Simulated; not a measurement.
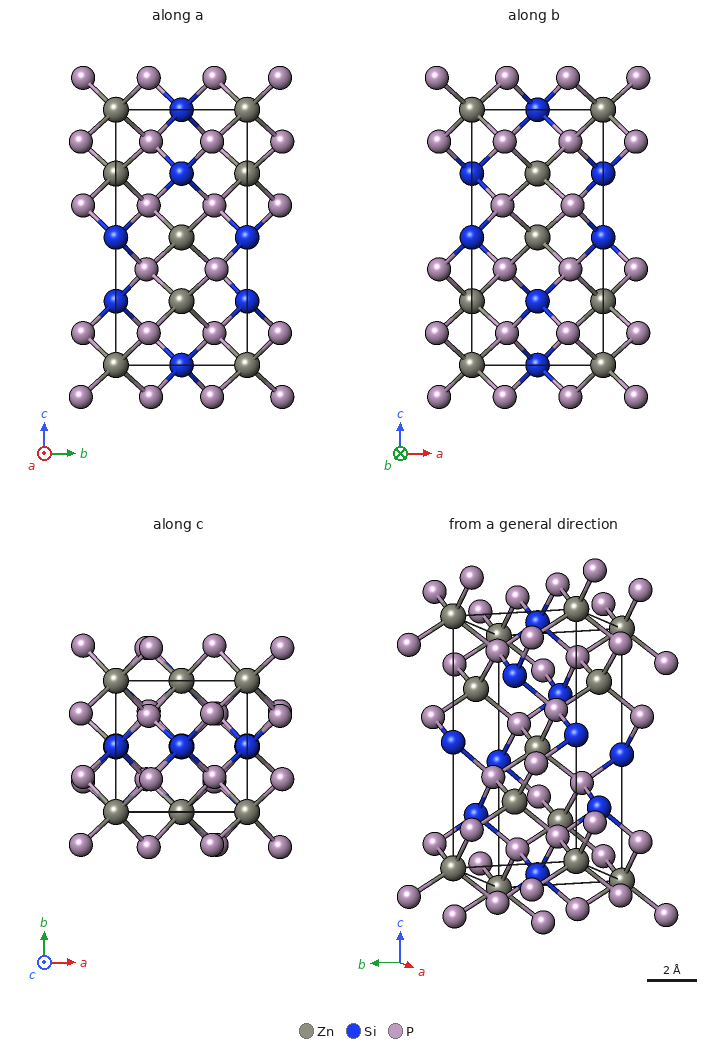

The figure gives a ball-and-stick picture of the atoms, viewed along the a axis, along the b axis, along the c axis and from a general direction. Lines trace the edges of the conventional unit cell. A few atoms beyond the faces are included.

Cell dimensions are a = 5.418 Å, b = 5.418 Å, c = 10.538 Å, α = 90.00°, β = 90.00°, γ = 90.00°.

The composition is ZnSiP2.

Give the crystal system and centring.

Body-centred tetragonal.

What space-group symmetry does the structure have?

I-42d (No. 122), with Zn on 4a, Si on 4b and P on 8d.

Give the prototype.

Chalcopyrite.

What does the coordination shell of Zn look like?

Each Zn has four P in a tetrahedral arrangement at about 2.4 Å.

What kind of network do the bonds form?

The bonds build a three-dimensional framework.

The starting point was a structure listed in the Materials Project. Earlier steps of the study, as a rule a relaxation of our own, may have changed the cell and positions, so they can lie some per cent off the listed ones. It went into a calculation with the program.

Time and hardware: the run behind this (8 atoms in its input, 2 SCF iterations) needed 22 s of wall time on 2 threads of Arm Neoverse V1, with a peak memory of 0.52 GiB. The host was shared, so the time is rough. The program was a development build.
